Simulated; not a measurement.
```
Al O
1.0
     2.86736    0.00000    0.00000
    -1.43368    2.48321    0.00000
     0.00000    0.00000    7.30109
Al O
2 3
Direct
  0.00000 0.00000 0.19064
  0.00000 0.00000 0.80936
  0.33333 0.66667 0.28393
  0.66667 0.33333 0.00000
  0.33333 0.66667 0.71607
```

Space group P-6m2; a cell that goes back to a database of computed crystals (as listed there, or changed since), not necessarily the ambient phase.

Computed with DFT PBE+D3(BJ), scalar-relativistic, plane waves, PAW.

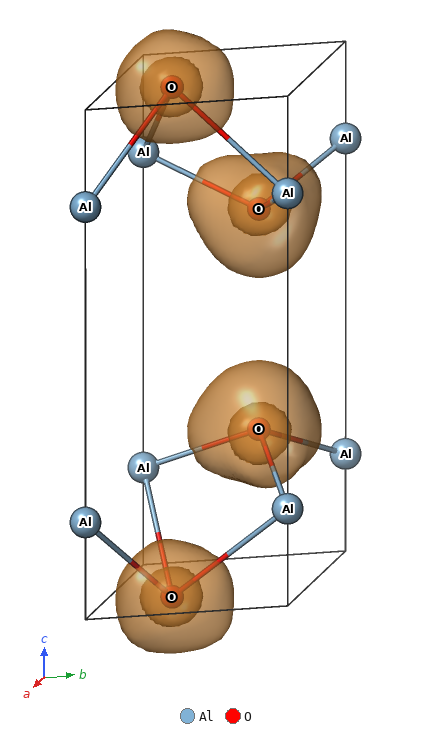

Al2O3. Isosurface of the ELF at 0.75 (orange), seen slightly off an axis. Core shells and regions of very low density are left out. Sticks mark near contacts.

Core electrons are frozen (PAW), and the valence fields are smoothed inside the atomic spheres.

> Where are the electrons localised?

The ELF exceeds this value in two regions on O in which the atom's valence shell and bonds are merged and one region wrapped around O (its valence shell), counted in one cell of 5 atoms. Regions shared between cells count once. Along the contacts the grid gives the following. Al–O (1.79 Å): the ELF peaks at about 0.85 in the valence shell of O, 0.7 Å from its nucleus, and is about 0.85 at the midpoint.

> Does the calculation make it a metal, or give it a gap?

It is gapped, with a Kohn–Sham gap of 4.6 eV on the k-point mesh (the band edges may lie off the mesh, which would make the gap smaller).

Cost: the PBE+D3(BJ) cell relaxation behind this (5 atoms in its input) took 15 s on one thread of Arm Neoverse V1, with a peak memory of 0.34 GiB. Launch command: `dft run input.yaml --threads 1 --pin off --max-ram 2560MiB --backend cpu --events-out ev --progress --plain --runs-dir out`. The host was shared with other jobs. The program was a development build.
